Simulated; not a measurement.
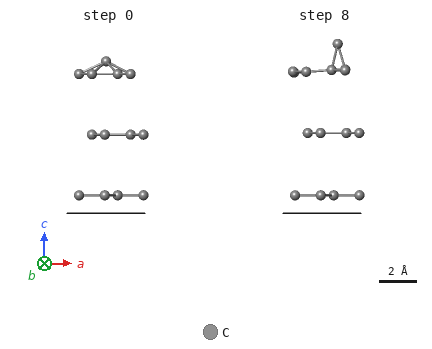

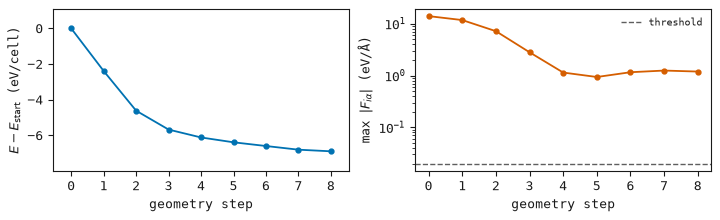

First and last geometry of a constrained relaxation of a slab of composition C (cut from the R-3m phase), with the history of the run. Style: ball-and-stick. Shown: the 1 × 2 repeat of the cell, outlined in the plane, without the vacuum (origin shifted), along the b axis.

Case: C put near a hollow C-C site. The slab is the (0 0 1) face of C with C on it. 8 atoms are held fixed.

These are results of DFT PBE+D3(BJ), scalar-relativistic, plane waves, PAW, not measurements. Set-up: plane-wave cutoff 420 eV; k-point mesh 6 × 6 × 1; occupations gaussian; smearing width 0.05 eV; collinear spin; dipole correction; atoms relaxed in a fixed cell; force threshold 0.02 eV/Å; at most 70 steps.

Read the history and describe the run.

Answer. The run was cut off at its time limit before the relaxation converged, so the last structure is only a point on the way. The energy falls by 6.895 eV per cell of the calculation in 8 geometry steps. Largest force component: 14 eV/Å at the start, 1.2 eV/Å at the end. The largest move is that of a C atom, 1.29 Å at 42° to the normal (+c side). The lattice vectors keep their values. Among the contacts that change: C–C 1.649 → 2.902 Å, C–C 1.619 → 2.635 Å, C–C 1.556 → 1.931 Å, C–C 1.525 → 1.472 Å. Near contacts open, among them: C–C (1.65 → 2.90 Å). Among the angles between lasting bonds that change: C–C–C 152.5° → 113.1°, C–C–C 65.7° → 103.4°, C–C–C 153.2° → 117.7°. The program noted that the starting moments weren't kept.

```json
{"step": "0", "E − E(0), meV/atom": "0.00", "largest force component, eV/Å": "13.9701"}
{"step": "1", "E − E(0), meV/atom": "-95.56", "largest force component, eV/Å": "11.7247"}
{"step": "2", "E − E(0), meV/atom": "-184.67", "largest force component, eV/Å": "7.1580"}
{"step": "3", "E − E(0), meV/atom": "-227.03", "largest force component, eV/Å": "2.8053"}
{"step": "4", "E − E(0), meV/atom": "-244.72", "largest force component, eV/Å": "1.1398"}
{"step": "5", "E − E(0), meV/atom": "-255.58", "largest force component, eV/Å": "0.9360"}
{"step": "6", "E − E(0), meV/atom": "-263.91", "largest force component, eV/Å": "1.1569"}
{"step": "7", "E − E(0), meV/atom": "-272.14", "largest force component, eV/Å": "1.2458"}
{"step": "8", "E − E(0), meV/atom": "-275.78", "largest force component, eV/Å": "1.1911"}
```

Limits of the set-up: the periodic images lie only 4.9 Å apart, so the values are limited by the cell's size.

Run time: the PBE+D3(BJ) relaxation behind this (25 atoms in its input) was stopped at its time limit after 23 min of wall time on 4 threads of Intel Xeon at 2.5 GHz (Skylake/Cascade Lake), with a peak memory of 2 GiB. Command: `dft run input.yaml --threads 4 --pin off --max-ram 10240MiB --backend cpu --events-out ev --progress --plain --runs-dir out`. The host was shared, and the program was a development build.
